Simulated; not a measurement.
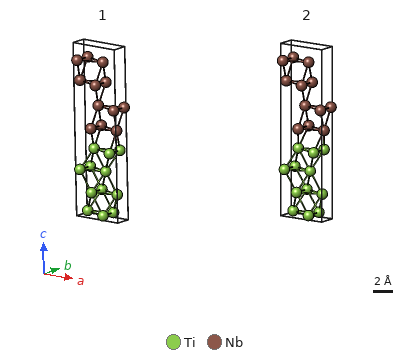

Two geometries of an interface cell of composition TiNb, drawn at one scale. One is the start of a relaxation, the other its converged end. Style: ball-and-stick. Shown: the conventional cell (2 times the calculation's cell), slightly off an axis. Lengths and directions refer to the drawn axes.

The calculation used DFT PBEsol, scalar-relativistic, plane waves, PAW. Settings: plane-wave cutoff 420 eV; k-point mesh 12 × 12 × 2; occupations gaussian; smearing width 0.1 eV; no spin polarisation; cell relaxed at fixed a, b, gamma; force threshold 0.02 eV/Å; at most 70 steps.

Question: Which one is relaxed?

Answer: Structure 1 is the relaxed one. Case: coherent stack. The largest moves relative to the cell, 0.18 Å, are those of Nb atoms. By element the largest moves are Nb 0.18 Å, Ti 0.16 Å. The volume changes by −0.1 %, with a unchanged at 4.967 Å, b unchanged at 2.868 Å, c 19.157 → 19.234 Å (+0.4 %), β 95.0° → 97.6°. Near-neighbour distances that change, for instance: Nb–Ti 3.160 → 3.468 Å, Nb–Ti 2.814 → 2.785 Å, Ti–Ti 2.868 → 2.860 Å. Over 4 accepted moves (5 points after the start) the energy falls by 0.100 eV per cell of the calculation. The largest force component goes from 0.22 to 0.003 eV/Å. The pressure goes from 2.81 to 2.74 GPa. The SCF was repeated once at an unchanged geometry on a basis and grid sized afresh for the cell, which shifted the energy by less than 0.05 meV per cell of the calculation at most.

The PBEsol cell relaxation behind this (8 atoms in its input) took 4.5 min on one thread (processor not recorded). The program was a development build.
